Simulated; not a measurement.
Take the following structure.

```
Ta Ru
1.0
     3.34133    0.00000    0.00000
     0.00000    4.68323    0.00000
     0.00000    0.00000    4.16242
Ta Ru
2 2
Direct
  0.50000 0.00000 0.50000
  0.00000 0.50000 0.50000
  0.00000 0.00000 0.00000
  0.50000 0.50000 0.00000
```

Question: Work out the structure from the coordinates.

Answer: Its composition is TaRu. It is base-centred orthorhombic, space group Cmmm (No. 65). It has 4 atoms to the cell (2 Ta, 2 Ru). The coordination shell of Ta holds four Ru and four Ta in a distorted cubic arrangement (2.67 Å to Ru, 2.88 Å to Ta). Around each Ru lie four Ta and four Ru in a distorted cubic arrangement (2.67 Å to Ta, 2.88 Å to Ru). Not all metal-metal contacts are counted. The bonds build a three-dimensional framework.

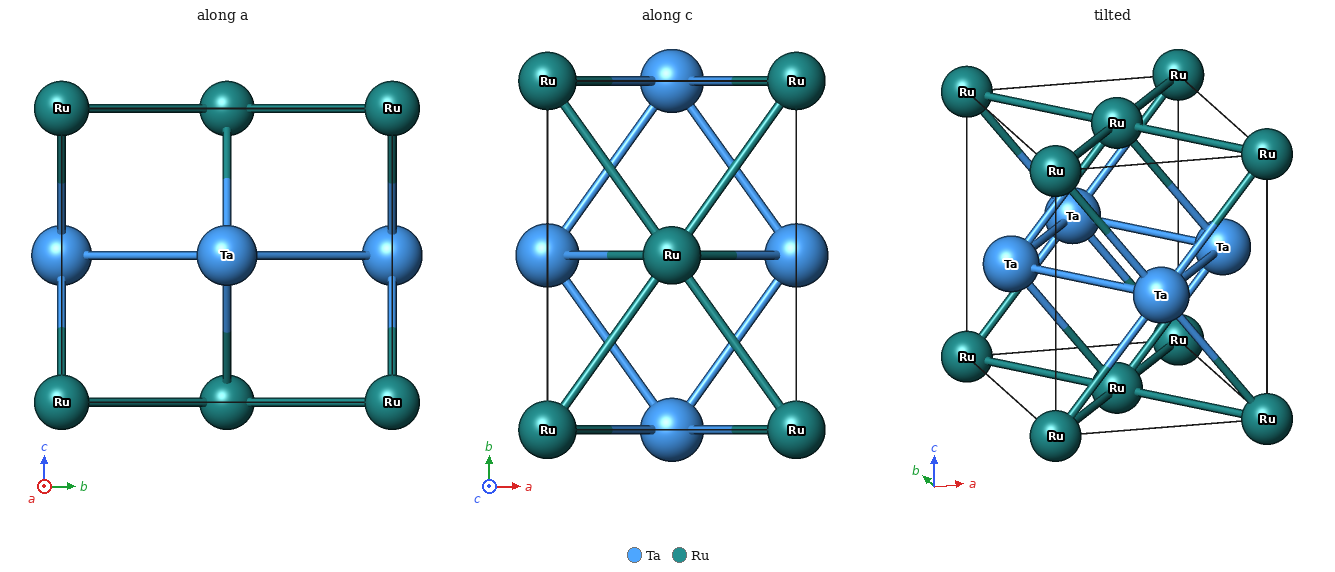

We look at a ball-and-stick model of the crystal along the a axis, along the c axis and slightly off an axis. The outline marks the conventional unit cell.

The cell started as a structure listed in the Materials Project. The cell was then strained or its atoms displaced on purpose. The program was used for an electronic-structure calculation on it.

At this level of theory the cell isn't at rest (stretched, at -16 GPa), so its distances can differ from those at equilibrium, the more so the softer the solid.

The LDA single point behind this (2 atoms in its input) needed 16 s on one thread (processor not recorded). Command: `dft run input.yaml --threads 1 --pin off --max-ram 1228MiB --backend cpu --events-out ev --progress --plain --runs-dir out`. The program was a development build.
